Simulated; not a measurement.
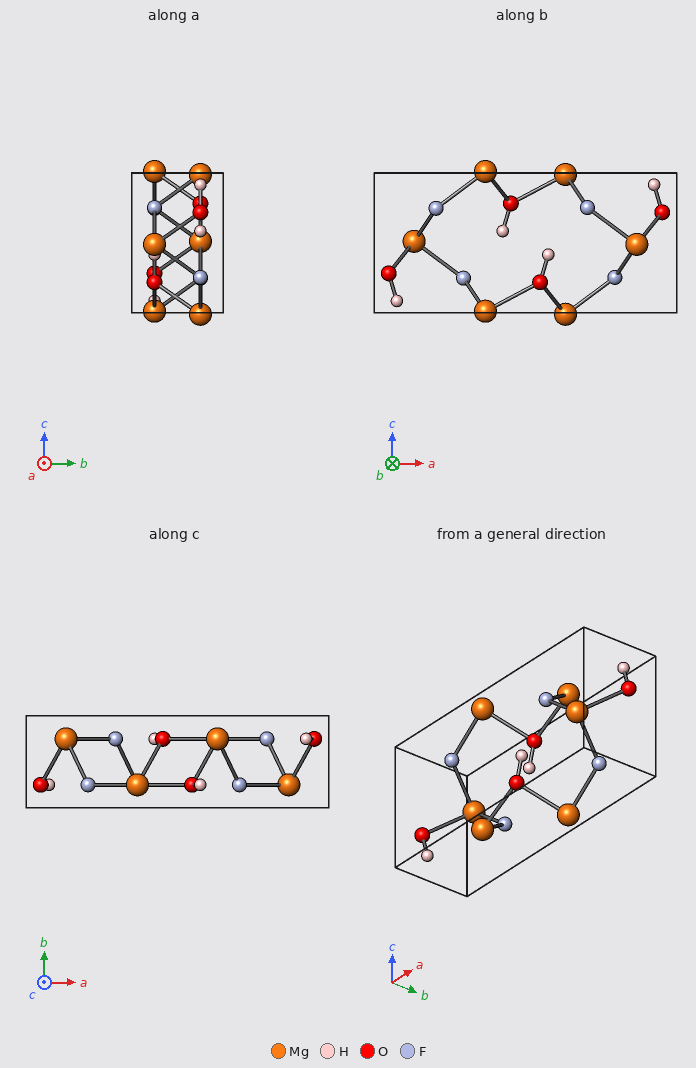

Ball-and-stick drawing of the structure, looking along the a axis, along the b axis, along the c axis and from a general direction. The lines enclose the conventional unit cell; boundary atoms appear with their images.

The lattice constants are a = 10.13 Å, b = 3.07 Å, c = 4.68 Å, α = 90.00°, β = 90.00°, γ = 90.00°.

> Count the atoms and give the formula.

MgHOF. The cell holds 4 Mg, 4 H, 4 O, 4 F, counting shared atoms by their share.

> Give the coordination environment of H.

Each H has one O at about 1.0 Å.

> Does the bonding give isolated units, chains, sheets or a framework?

The bonds build a three-dimensional framework.

The structure was taken from a structure as deposited in the Crystallography Open Database. Earlier steps of the study may have refined or changed the cell and positions. A calculation with the program used it as input.

The run behind this (16 atoms in its input) took 15 s on one thread of Arm Neoverse V2. Launch command: `dft run input.yaml --threads 1 --pin off --max-ram 2560MiB --backend cpu --events-out ev --progress --plain --runs-dir out`. The host was shared, and the program was a development build.
